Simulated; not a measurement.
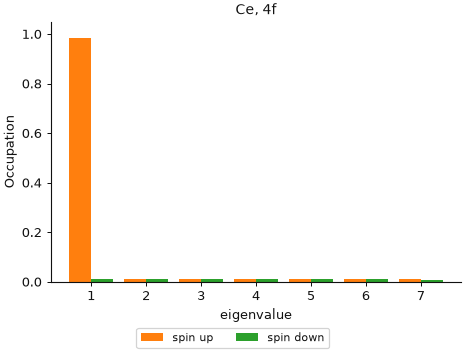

Describe the figure.

Eigenvalues of the local occupation matrix of the f shell (Löwdin-orthogonalised atomic projectors). System: CeMnNi$_{4}$, space group F-43m, 6 atoms in the cell, CeMnNi4 type. DFT PBE+U, scalar-relativistic, plane waves, PAW, Ueff = 5 eV on Ce f, spin-polarised, 6×6×6 k mesh, 420 eV cutoff, Gaussian smearing of 0.05 eV.

Counting eigenvalues over 0.6 as filled, Ce has 1 filled f state (f¹), 1 up and 0 down; the eigenvalues sum to 1.1.

The run may have settled in a state above the lowest, so this need not be the ground state. Some starting moments didn't survive the run.

The PBE+U single point behind this (6 atoms in its input) needed 8.5 s (wall time) on 4 threads of Arm Neoverse V2, with a peak memory of 0.59 GiB. The host was shared, so the time is rough. The program was a development build.
